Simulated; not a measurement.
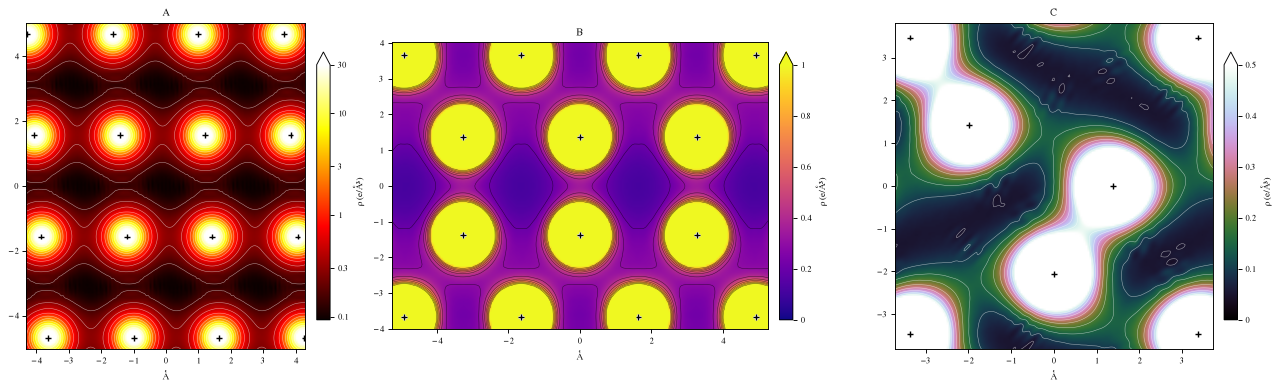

The valence pseudo-density of 3 systems, each on a plane through atoms (crosses mark nuclei in the plane).

These are results of an electronic-structure code, DFT PBEsol, scalar-relativistic, plane waves, PAW, not measurements.

System 1: Ge, the (001) plane of the conventional cell. Space group Ibca; a structure from a database of computed crystals, not necessarily the ambient phase; changed on purpose from its base cell (strain -0.0300 x Voigt [1, -1, 0, 0, 0, 0], atoms carried along).

System 2: Ta (interface cell), the (001) plane of the calculation cell. Computed pressure about −3 GPa in this cell.

```yaml
crystal:
  lattice:
    - [3.28052, 0.00000, 0.00000]
    - [0.00000, 7.33546, 0.00000]
    - [0.00000, 0.00000, 13.82642]
  atoms:
    - { symbol: Ta, position: [0.00000, 0.05894, 0.02425] }
    - { symbol: Ta, position: [0.00000, 0.43384, 0.02791] }
    - { symbol: Ta, position: [0.00000, 0.75302, 0.19272] }
    - { symbol: Ta, position: [0.00000, 0.06875, 0.35941] }
    - { symbol: Ta, position: [0.00000, 0.44391, 0.35933] }
    - { symbol: Ta, position: [0.50000, 0.74611, 0.02609] }
    - { symbol: Ta, position: [0.50000, 0.06531, 0.19089] }
    - { symbol: Ta, position: [0.50000, 0.44031, 0.19443] }
    - { symbol: Ta, position: [0.50000, 0.75676, 0.35938] }
    - { symbol: Ta, position: [0.50000, 0.44106, 0.52425] }
    - { symbol: Ta, position: [0.50000, 0.05609, 0.85933] }
    - { symbol: Ta, position: [0.50000, 0.43125, 0.85941] }
    - { symbol: Ta, position: [0.50000, 0.74698, 0.69272] }
    - { symbol: Ta, position: [0.50000, 0.06616, 0.52791] }
    - { symbol: Ta, position: [0.00000, 0.74324, 0.85938] }
    - { symbol: Ta, position: [0.00000, 0.05969, 0.69443] }
    - { symbol: Ta, position: [0.00000, 0.43469, 0.69089] }
    - { symbol: Ta, position: [0.00000, 0.75389, 0.52609] }
```

System 3: Ga, the (010) plane of the conventional cell. Space group C2/c; computed pressure about 10 GPa in this cell.

```xyz
4
Lattice="2.6352 0.0000 -0.0427 0.0000 7.7196 0.0000 -0.1639 0.0000 3.1292" Properties=species:S:1:pos:R:3 pbc="T T T"
Ga   -0.0410    1.0286    0.7823
Ga    1.2766    4.8884    0.7609
Ga   -0.1229    6.6909    2.3469
Ga    1.1947    2.8312    2.3255
```

**Match each panel to its system.**

Panel A is system 3, Ga: the plane holds Ga. Ga–Ga (2.64 Å): the density is about 0.29 e/Å³ at the midpoint. Panel B is system 2, Ta: the plane holds Ta. Ta–Ta (2.75 Å): ρ is about 0.35 e/Å³ halfway. Panel C is system 1, Ge: the plane holds Ge. Ge–Ge (2.47 Å): the density is about 0.48 e/Å³ at the midpoint.

Wall time of the runs: PBEsol single point (8 atoms), 42 s on 2 threads; PBEsol cell relaxation (2 runs, 2 to 18 atoms), 3.3 to 25 min each on 1 to 4 threads. They ran on Arm Neoverse V2 or Intel Xeon Platinum 8259CL (Skylake/Cascade Lake). Launch command of the longest: `dft run input.yaml --threads 4 --pin off --max-ram 11264MiB --backend cpu --events-out ev --progress --plain --runs-dir out`. The times give a sense of scale, and aren't a controlled comparison. The hosts were shared with other jobs. The program was a development build.
